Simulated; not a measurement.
System: vacancy (removed Ga) in InGaP₂.

Starting cell:
```
CELL_PARAMETERS angstrom
2.02670 1.17010 6.64530
-2.02670 1.17010 6.64530
0.00000 -2.34020 6.64530
ATOMIC_POSITIONS crystal
In 0.50050 0.50050 0.50050
Ga 0.00020 0.00020 0.00020
P 0.11950 0.11950 0.11950
P 0.62980 0.62980 0.62980
```

Computed with an electronic-structure code: charge states of a point defect in a periodic supercell, each relaxed, energies over the elements' standard states with the Fermi level at the host's valence band top, point-charge and potential alignment terms added, no band filling term, levels over that top; plane waves with PAW datasets; energies extrapolated to zero smearing. Level: PBE, allowed.

```csv
setting,value
host atoms in supercell,28
wave cutoff,420 eV
k mesh,2×2×2
occupations,Gaussian
smearing width,0.01 eV
k shift,"(0.5, 0.5, 0.5) (mesh steps)"
start displacement,0.05 Å
defect kind,vacancy
removed element,Ga
added element,none
defect place,"(0.0002, 0.0002, 0.0002) (fraction of the host cell vector)"
host gap,0.534 eV
static dielectric xx yy zz,"(14.53, 14.53, 14.09)"
```

Describe the result: the formation energy of each charge state against the Fermi level.

The stable charge changes at 0.08 eV (0/−1), 0.33 eV (−1/−2) and 0.53 eV (−2/−3) above the valence band top. Of the charges run, the lowest is 0 at the valence band top, −1 at mid-gap and −3 at the conduction band bottom, 0.53 eV higher. With the Fermi level at mid-gap the formation energy is 3.9 eV against the elements' standard states.

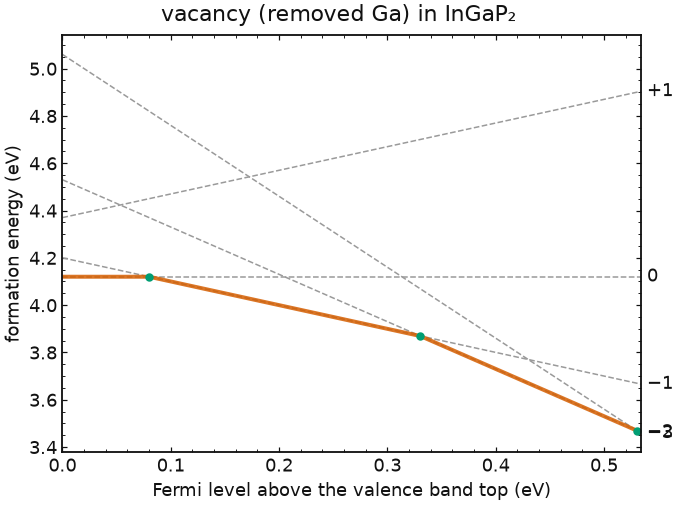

The thick line follows the lowest charge state; the axis spans the host's computed gap.

Keep in mind: a crossing between the sampled k points may be missed; the gap is small or closes, and spin-orbit coupling could change it; charged cell in a neutralising background; coarse k mesh; fractional moment from partly filled bands; narrow smearing for a metal; potential alignment in doubt; random start near the defect, other minima possible; small supercell; starting moments lost.

Wall-clock times: PBE single point (28 atoms), 4.3 s on 4 threads of AMD EPYC 9R45 (Zen 5); PBE relaxation (5 runs, 27 atoms), 83 s to 7.3 min each on 4 threads of Arm Neoverse V2. Launch command: `dft run input.yaml --threads 4 --pin off --max-ram 10240MiB --backend cpu --events-out ev --progress --plain --runs-dir out`. This isn't a like-for-like benchmark. The machines were shared, so the times are rough. The program was a development build.
